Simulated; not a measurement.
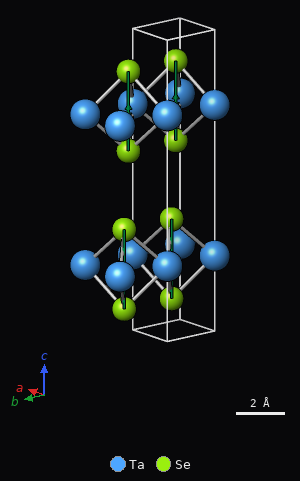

A relaxation of a crystal of TaSe2 (built on the TaSe2-type type). The starting structure is drawn; green arrows show the displacements (the part carried along by the change of the cell is left out), magnified 10 times.

Style: ball-and-stick. Shown: the cell of the calculation, repeated 1 × 2 × 1 with one cell outlined, from a free direction.

Theory: DFT PBE, scalar-relativistic, plane waves, PAW. Set-up: plane-wave cutoff 420 eV; k-point mesh 10 × 10 × 4; occupations gaussian; smearing width 0.05 eV; collinear spin; cell and atoms relaxed; force threshold 0.01 eV/Å; at most 60 steps.

Atoms of which element are displaced furthest, and by how much?

Selenium: up to 0.21 Å, against 0.00 Å for tantalum.

What did the optimiser do to the structure, and how much energy did it gain?

The largest moves relative to the cell, 0.21 Å, are those of Se atoms. Ta stays in place. Cell: a = b 3.441 → 3.471 Å (+0.9 %), c 12.752 → 14.260 Å (+11.8 %). Volume +13.8 %. Among the contacts that change: Se–Ta 2.604 → 2.613 Å. The space group stays P6_3/mmc (No. 194). After 9 accepted moves (12 points after the start) the energy has fallen by 79.0 meV per cell of the calculation. Largest force component: 0.054 eV/Å at the start, 0.00027 eV/Å at the end. The pressure goes from 1.82 to 0.00 GPa. The line search rejected the trial step at point 1 of the run, counted from 0. The SCF was repeated twice at an unchanged geometry on a basis and grid sized afresh for the cell, which shifted the energy by 4.5 meV per cell of the calculation at most. The program noted that the starting moments weren't kept. The run may lie on a higher electronic state than the lowest, so the end point isn't shown to be the ground-state structure. The run took 4.6 min on 4 threads of Intel(R) Xeon(R) Platinum 8259CL CPU @ 2.50GHz (Skylake/Cascade Lake), with other jobs on the host, peak memory 0.95 GiB.

Limits of the set-up: without a dispersion correction the spacing of layers or molecules that only dispersion holds together is unreliable.
